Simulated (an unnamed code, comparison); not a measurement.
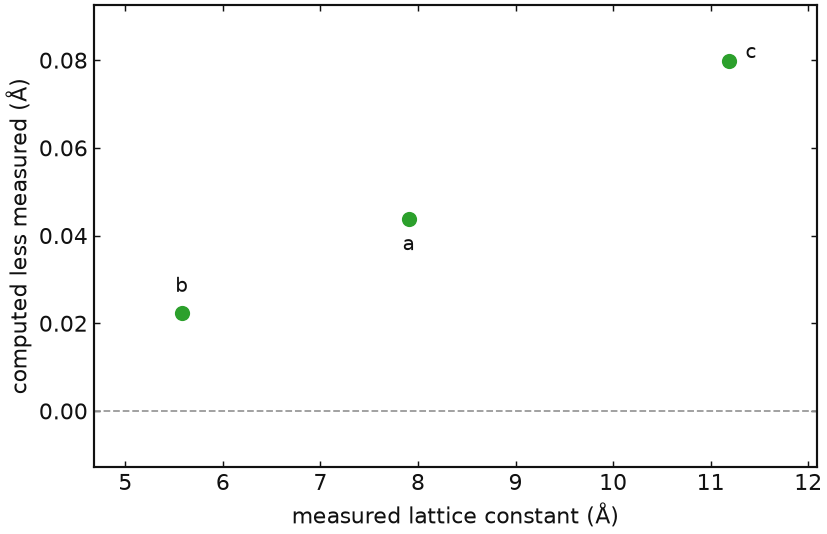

Method: density functional and related methods for the ideal system with static nuclei, beside a published experiment (unnamed code).

```json
{"setting": "measurement temperature", "value": "6.76 K"}
{"setting": "method", "value": "PBEsol"}
{"setting": "wave cutoff", "value": "420 eV"}
{"setting": "k mesh", "value": "6x6x4"}
```

**Figure.** Comparison of calculated and measured values of the lattice constant for Au₂Pb, space group Pbcn (No. 60). The deviations are plotted against the measured values.

The measurement: synchrotron powder X-ray diffraction, Rietveld; powder.

The mean deviation, computed less measured, is 0.05 Å and the mean absolute deviation 0.05 Å; every computed value is too high. The largest miss is that of c: 11.27 computed against 11.19 Å measured. The values, computed (measured): a 7.95 (7.90); b 5.60 (5.58); c 11.27 (11.19).

Notes kept with the whole set of runs made for this paper; some concern runs or levels that aren't shown here:
- Cells, moduli and phonons were computed without spin-orbit coupling.
- Plain PBE (with or without D3, U or spin-orbit coupling) is not among the levels shown.
- r2SCAN is not among the levels shown.

Timing: 6 of the runs behind this (unnamed code; inputs of 24 atoms) needed 18 s to 11 min of wall time each (median 5.1 min), on 8 threads of Intel Xeon at 2.5 GHz (Skylake/Cascade Lake). Of these: PBEsol single point, 22 s; PBEsol cell relaxation (2 runs), 5.3 to 11 min each. Each time covers all that its run computed. The hosts were shared, and the unnamed code was a development build.
